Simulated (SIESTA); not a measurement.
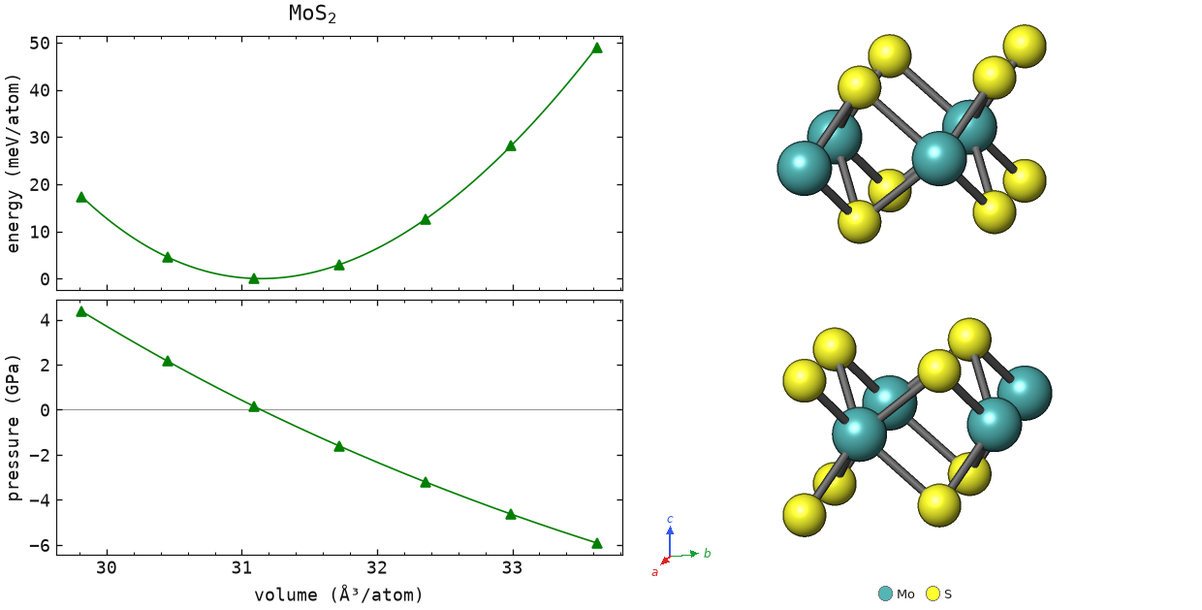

**Figure.** Energy and pressure against volume for MoS₂, space group P-3m1 (No. 164). The slab (repeated in the plane, vacuum cut away) is drawn beside the plot.

A third-order Birch–Murnaghan fit gives V0 = 31.14 Å³/atom, B0 = 91.1 GPa and B′ = 4.3. The energy is 17.33 meV/atom at volume 29.82 Å³/atom and 49.02 meV/atom at 33.62 Å³/atom; the lowest computed point is at volume 31.09 Å³/atom (0.03 meV/atom), and no other minimum shows. The pressure falls from 4.36 GPa at volume 29.82 Å³/atom to −5.91 GPa at 33.62 Å³/atom, and changes sign near 31.14 Å³/atom.

How it was computed, with SIESTA 5.4.2: DFT in numerical atomic orbitals with pseudopotentials, no spin polarisation; energies at scaled volumes of the given cell, shape and fractions fixed, counted from the fit's minimum, third-order Birch-Murnaghan fit. Level: LDA.

- k mesh: 10×10×2
- occupations: Fermi–Dirac
- smearing width: 0.05 eV
- potentials: PseudoDojo 0.4 standard, converted to PSML, two zetas on semicore shells
- program settings: basis DZP, mesh cutoff 800 Ry

Cell as given: a = 3.185 Å, b = 3.185 Å, c = 21.671 Å, α = 90.00°, β = 90.00°, γ = 120.00°; 6 atoms.

Limits of the calculation: mulliken charges mean little with such far-reaching orbitals; the atomic fractions, and in a volume scan the shape, are frozen while scaling, which makes layered, chain and framework solids too stiff.

The LDA equation of state behind this (6 atoms in its input) needed 9.6 min (wall time) on one thread of Intel Xeon 6975P-C (Granite Rapids). The host was shared with other jobs.
